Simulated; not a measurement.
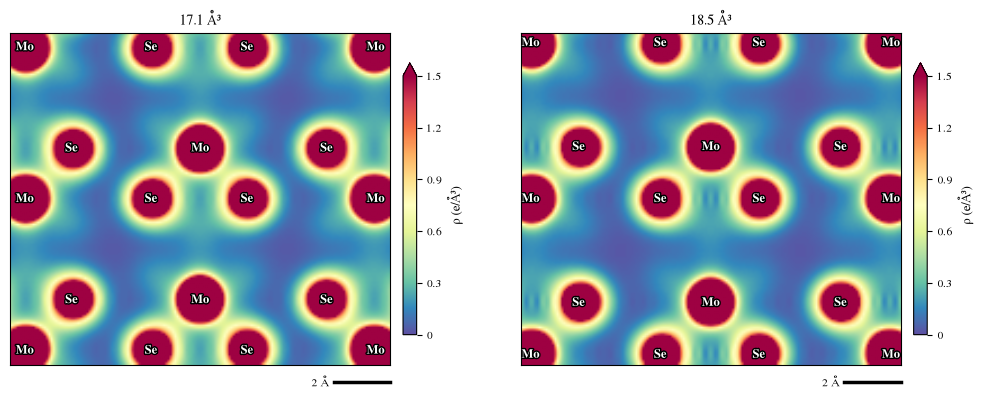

MoSe2. The valence electron density of cells scaled evenly to different volumes (given per atom above each panel), on the (110) plane of each (indices in the axes of the cell below), at one length scale and on one colour scale.

Computed without spin polarisation; PAW files of the earlier set (soft_1).

Level of theory: DFT LDA+D3(BJ), scalar-relativistic, plane waves, PAW.

Core electrons are frozen (PAW), and the valence fields are smoothed inside the atomic spheres.

The largest cell:

```yaml
crystal:
  lattice:
    - [3.17506, 0.00000, 0.00000]
    - [-1.58753, 2.74968, 0.00000]
    - [0.00000, 0.00000, 12.71833]
  atoms:
    - { symbol: Mo, position: [0.33333, 0.66667, 0.25000] }
    - { symbol: Mo, position: [0.66667, 0.33333, 0.75000] }
    - { symbol: Se, position: [0.33333, 0.66667, 0.61332] }
    - { symbol: Se, position: [0.66667, 0.33333, 0.11332] }
    - { symbol: Se, position: [0.33333, 0.66667, 0.88668] }
    - { symbol: Se, position: [0.66667, 0.33333, 0.38668] }
```

| volume (Å³/atom) | Mo–Se contact in the plane (Å) | ρ at its midpoint (e/Å³) | pressure (GPa) | gap on the mesh (eV) | 
| --- | --- | --- | --- | --- |
| 17.06 | 2.459 | 0.591 | 8.6 | 0.61 | 
| 18.03 | 2.504 | ? | ? | ? | 
| 18.51 | 2.526 | 0.528 | −5.0 | 0.68 | 

> What values belong in the row with question marks?

Over the known rows ln ρ falls by 1.68 per Å of Mo–Se distance (the line through the two), which gives 0.548 e/Å³ at 2.504 Å; the calculation gives 0.548 e/Å³. For the pressure, a straight line in volume between the neighbouring rows gives −0.5 GPa; the calculation gives −1.1, lower because pressure rises ever faster on compression. For the gap on the mesh, a straight line in volume between the neighbouring rows gives 0.66 eV; the calculation gives 0.67.

Cost: 3 timed runs behind this (LDA+D3(BJ) single point; inputs of 6 atoms) needed 34 to 37 s of wall time each, on 2 threads of Arm Neoverse N1. Launch command: `dft run input.yaml --threads 2 --pin off --max-ram 4096MiB --backend cpu --events-out ev --progress --plain --runs-dir out`. The hosts were shared with other jobs. The program was a development build.
